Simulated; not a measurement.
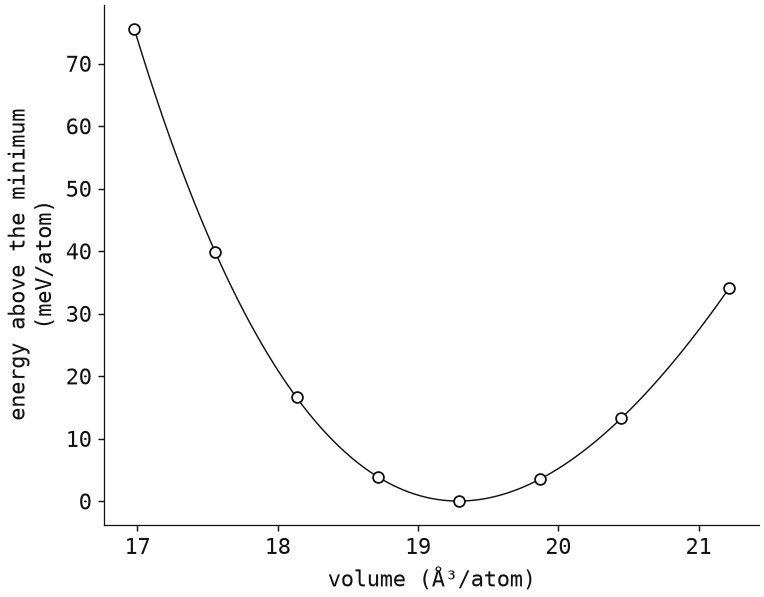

The plot gives the computed energy above the minimum against volume.

Calculation: third-order Birch-Murnaghan fit to density functional energies at scaled volumes of the given relaxed cell, shape and atoms relaxed at each volume (as far as symmetry leaves them free); energies count from the fitted minimum; plane waves with PAW datasets, Γ-centred k mesh. Level: PBE, no spin polarisation.

For which of these solids was it computed?
A. TaN, P6_3mc (No. 186)
B. GaN, P6_3mc (No. 186)
C. Ge, I4_1/amd (No. 141)

C, Ge: energy above the minimum from 0.0 meV/atom to 75.6 meV/atom, V0 19.29 Å³/atom, B0 68.1 GPa. The others give: GaN, energy above the minimum from 0.0 meV/atom to 114.5 meV/atom, V0 11.76 Å³/atom, B0 172 GPa; TaN, energy above the minimum from −0.1 meV/atom to 172.2 meV/atom, V0 13.13 Å³/atom, B0 237 GPa.

Timing: 24 of the runs behind this (inputs of 2 to 4 atoms) took 3.9 to 92 s of wall time each (median 11 s), on 1 to 4 threads of various AMD EPYC and Arm Neoverse processors. The hosts were shared with other jobs. The program was a development build.
